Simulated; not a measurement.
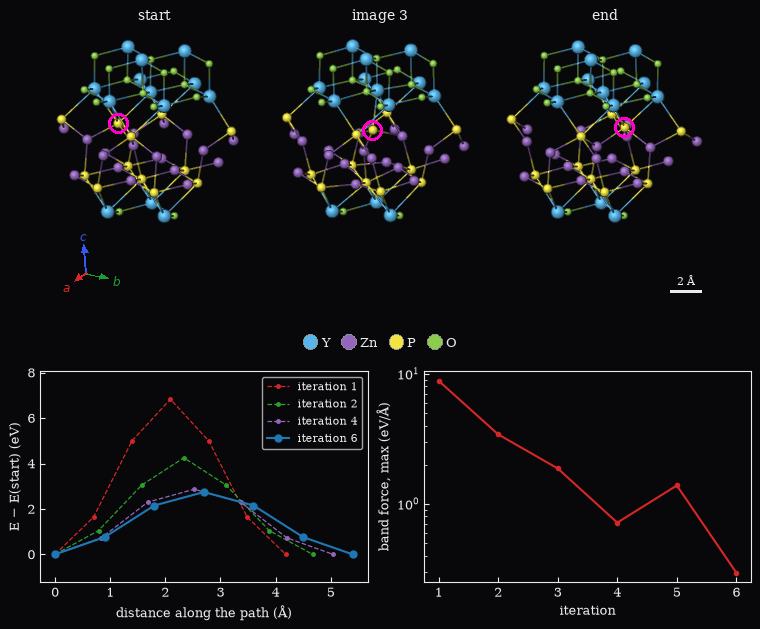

NEB run on a defect cell of composition Y₆Zn₆P₅O₆ (cell charge +3) with a P vacancy (23 atoms in the cell). Images are numbered from 0 (start) to 6 (end). The plot follows the band through its iterations. A ball-and-stick model of the atoms within 6.2 Å of the middle of the path, seen slightly off an axis. The moving atom is ringed, with any periodic copies. Bonds to atoms that aren't drawn are left out.

Theory: DFT PBE, scalar-relativistic, plane waves, PAW. Settings: plane-wave cutoff 420 eV; k-point mesh 4 × 4 × 2; Gaussian smearing 0.05 eV; 5 movable images; no climbing image; force threshold 0.05 eV/Å; iteration limit 60.

Question: How did the profile develop, and is the result final?

Answer: The result isn't final. The run hit its time limit after 6 iterations, unconverged. The largest component of the band force went from 8.8 to 0.3 eV/Å. The barrier read from it is provisional: over the last two iterations the highest image moved from 2.87 eV to 2.74 eV. The first iteration put the highest image at 6.83 eV. The barrier is about 2.74 eV in both directions, with image 3 at the top; the ends have the same energy.

Limits of the set-up: the periodic images lie only 6.7 Å apart, so the values are limited by the cell's size; the cell is charged, on a uniform background, and energies carry no finite-size correction.

Cost: the PBE path search behind this (23 atoms in its input) was stopped at its time limit after 29 min of wall time on 4 threads of Arm Neoverse V1, with a peak memory of 4.2 GiB. The command was `dft run input.yaml --threads 4 --pin off --max-ram 9216MiB --backend cpu --events-out ev --progress --plain --runs-dir out`. The host was shared with other jobs. The program was a development build.
